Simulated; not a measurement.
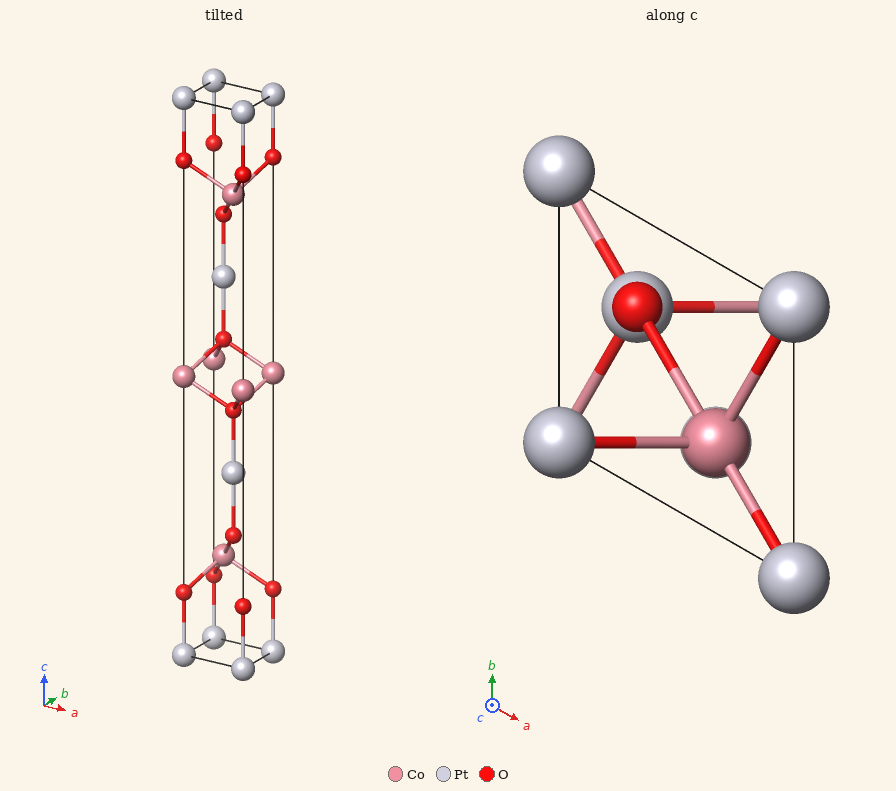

Drawn in the ball-and-stick manner and seen slightly off an axis and along the c axis. Atoms at the boundary of the conventional unit cell (the box) are drawn once for each face, edge or corner they touch. Cell: a = 2.85 Å, b = 2.85 Å, c = 17.88 Å, α = 90.00°, β = 90.00°, γ = 120.00°.

Starting structure: a structure listed in the Materials Project. Earlier steps of the study may have refined or changed the cell and positions. It went into a calculation with the program.

Q: Give a description of the structure.

A: This is CoPtO$_{2}$. The space group is R-3m (No. 166); the lattice is rhombohedral (trigonal R). Type of structure: delafossite (3R) type. Atoms per cell: 12 (3 Co, 3 Pt, 6 O). The neighbours of Co are six O in a distorted octahedral arrangement at about 1.9 Å. The neighbours of Pt are two O in a linear arrangement at about 2.0 Å. Each O has three Co and one Pt in a distorted tetrahedral arrangement (about 1.9 Å to Co, 2.0 Å to Pt). Some metal-metal contacts may not be counted. The bonds build a three-dimensional framework.

Method used: unnamed code, DFT LDA, scalar-relativistic, plane waves, PAW. It ran with plane waves to 420 eV, k-points about 0.14 Å⁻¹ apart, Gaussian smearing of 0.1 eV, no spin polarisation (a spin-restricted run, not always the ground state).

Q: Does it come out as a metal, or with a gap?

A: No gap: in this calculation bands cross the Fermi level.

Q: What charge does Bader's analysis assign to each element?

A: Co +1.30 e; Pt +0.45 e; O -0.88 e.

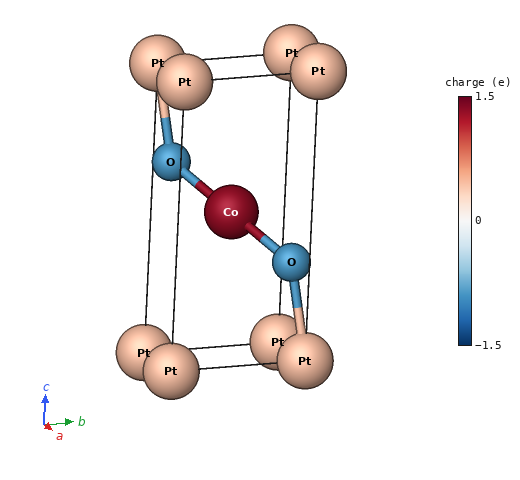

The atoms coloured by those charges. The run's cell of 4 atoms is drawn in a reduced setting, so axes and origin can differ from the first picture.

Q: Are forces and stress small enough to call this relaxed?

A: No. The largest force is 0.16 eV/Å, on O. The pressure is -17.4 GPa, so the cell would contract.

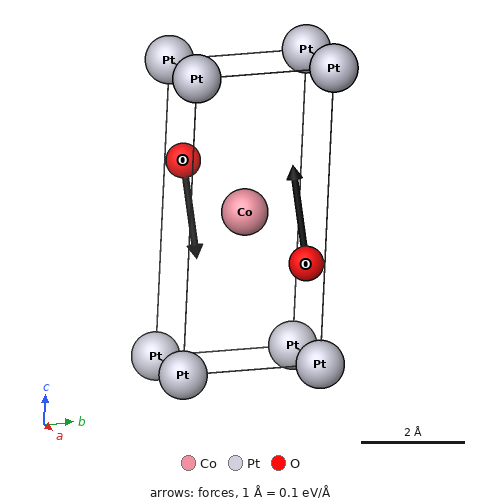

The forces as arrows. The run's cell of 4 atoms is drawn in a reduced setting, so axes and origin can differ from the first picture.

A run of the LDA single point behind this (4 atoms in its input) took 2.9 min (wall time) on one thread of Intel Xeon Platinum 8259CL (Skylake/Cascade Lake), with a peak memory of 1.6 GiB. The command was `dft run input.yaml --threads 1 --pin off --max-ram 2560MiB --backend cpu --events-out ev --progress --plain --runs-dir out`. The host was shared, and the program was a development build.
